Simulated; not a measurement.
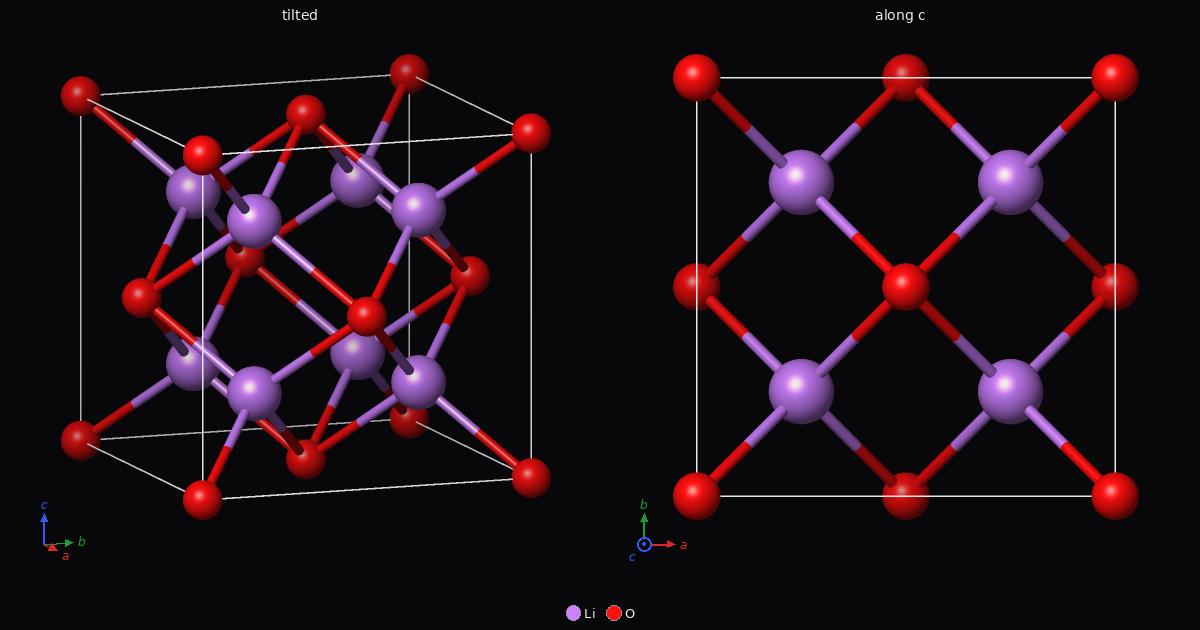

Shown here is a ball-and-stick view of the crystal, taken slightly off an axis and along the c axis. The frame is the conventional unit cell; atoms at its boundary are shown with their periodic copies. Cell: a = 4.66 Å, b = 4.66 Å, c = 4.66 Å, α = 90.00°, β = 90.00°, γ = 90.00°.

Provenance: a structure as deposited in the Crystallography Open Database, scaled to 103.0 % of the listed volume; not relaxed. It was the input of a calculation with the program.

### In words:

The stoichiometry is Li2O. The atoms follow space group Fm-3m (No. 225); the Bravais lattice is face-centred cubic. Prototype: antifluorite. The cell has 12 atoms, namely 8 Li, 4 O. Li is surrounded by four O in a tetrahedral arrangement at about 2.0 Å. O is linked to eight Li in a cubic arrangement at about 2.0 Å. The bonds build a three-dimensional framework.

The calculation: DFT, PAW plane waves, r2SCAN, with a 500 eV plane-wave basis, k-points about 0.26 Å⁻¹ apart, Fermi-Dirac smearing of 0.1 eV, no spin polarisation.

### What does the calculation say: metal or gapped?

An insulator at this level, with a gap of 5.74 eV on the k-mesh.

### How are the electrons shared out in a Bader analysis?

Li +0.87 e; O -1.74 e.

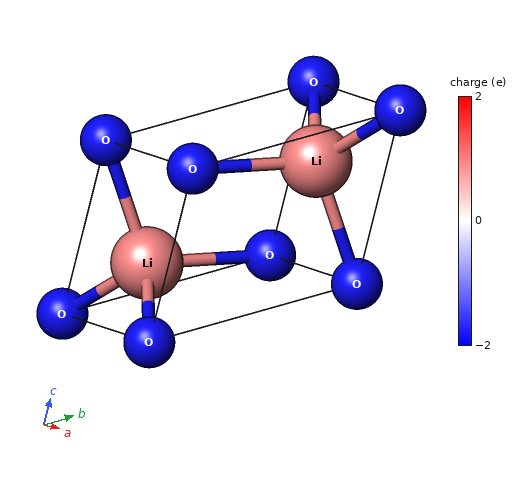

The atoms coloured by those charges. The run's cell of 3 atoms is drawn, so axes and origin can differ from the first picture.

### Does this geometry sit at a stationary point of the energy?

No. All forces vanish to within 0.01 eV/Å. The pressure is -4.6 GPa, so the cell would contract.

Cost: the run behind this (3 atoms in its input) took 13 s on one thread (processor not recorded). The program was a development build.
